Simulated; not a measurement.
The input:

```
crystal:
  lattice:
    - [6.9621709817, 0.0, 0.0]
    - [-3.4810854908, 5.7835781781, 0.0]
    - [0.0, 0.0, 24.5598366634]
  atoms:
    - { symbol: Sn, position: [0.1811365792, 0.3622731584, 0.3460935069] }
    - { symbol: Sn, position: [0.1811365792, 0.8622731584, 0.3460935069] }
    - { symbol: Sn, position: [0.6811365792, 0.3622731584, 0.3460935069] }
    - { symbol: Sn, position: [0.6811365792, 0.8622731584, 0.3460935069] }
    - { symbol: Sn, position: [0.3524391277, 0.7048782554, 0.4523811249] }
    - { symbol: Sn, position: [0.3524391277, 0.2048782554, 0.4523811249] }
    - { symbol: Sn, position: [0.8524391277, 0.7048782554, 0.4523811249] }
    - { symbol: Sn, position: [0.8524391277, 0.2048782554, 0.4523811249] }
    - { symbol: Sn, position: [0.5231154314, 0.0462308628, 0.5588066419] }
    - { symbol: Sn, position: [0.5231154314, 0.5462308628, 0.5588066419] }
    - { symbol: Sn, position: [0.0231154314, 0.0462308628, 0.5588066419] }
    - { symbol: Sn, position: [0.0231154314, 0.5462308628, 0.5588066419] }
    - { symbol: Ge, position: [0.6897820981, 0.8795641961, 0.6296540186] }
basis:
  ecutwfc: 420
kpoints:
  mp_grid: { grid: [5, 5, 1] }
hamiltonian:
  xc: pbe
scf:
  occupations: { method: gaussian, width: 0.1 }
output:
  forces: true
  eigenvalues: true
relax:
  adjacent_minimum: "off"
  f_tol: 0.03
  max_steps: 70
  constraints: [{ sites: [0, 1, 2, 3] }]
efield:
  axis: 3
  dipole_correction: true
  ramp_width: 0.04
```

Run as:
```bash
dft run input.yaml --threads 2 --pin off --max-ram 5120MiB --backend cpu --events-out ev --progress --plain --runs-dir out
```

What does the potential across the slab give for the work function?

The work function is 4.16 eV at the right face and 3.69 eV at the left. The vacuum level is 0.46 eV higher at the right than at the left, so the slab carries a dipole along its normal; the ramp in the vacuum, at or near the edge of the plot, is the dipole correction that keeps each side flat. The outermost atoms are 7.0 Å apart, which leaves 17.5 Å of vacuum in a cell 24.6 Å high.

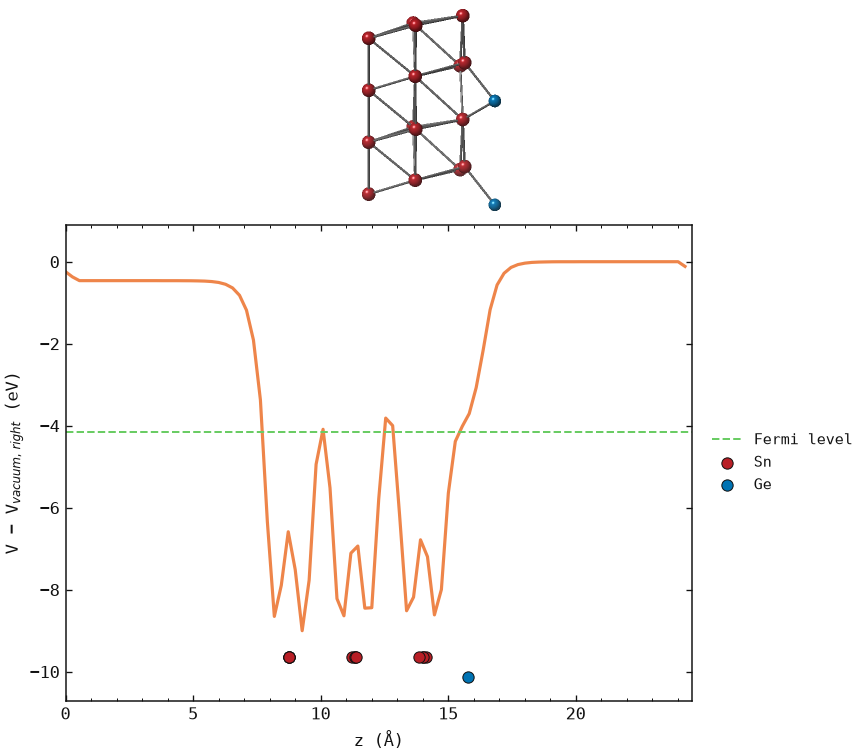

Plane-averaged electrostatic potential energy of an electron across the slab; circles at the bottom mark the heights of the atoms (positions after relaxation). The structure is drawn too.

Run time: the PBE relaxation behind this (13 atoms in its input) needed 2.8 min of wall time on 2 threads of AMD EPYC 9R45 (Zen 5), with a peak memory of 2 GiB. The host was shared, so the time is rough. The program was a development build.
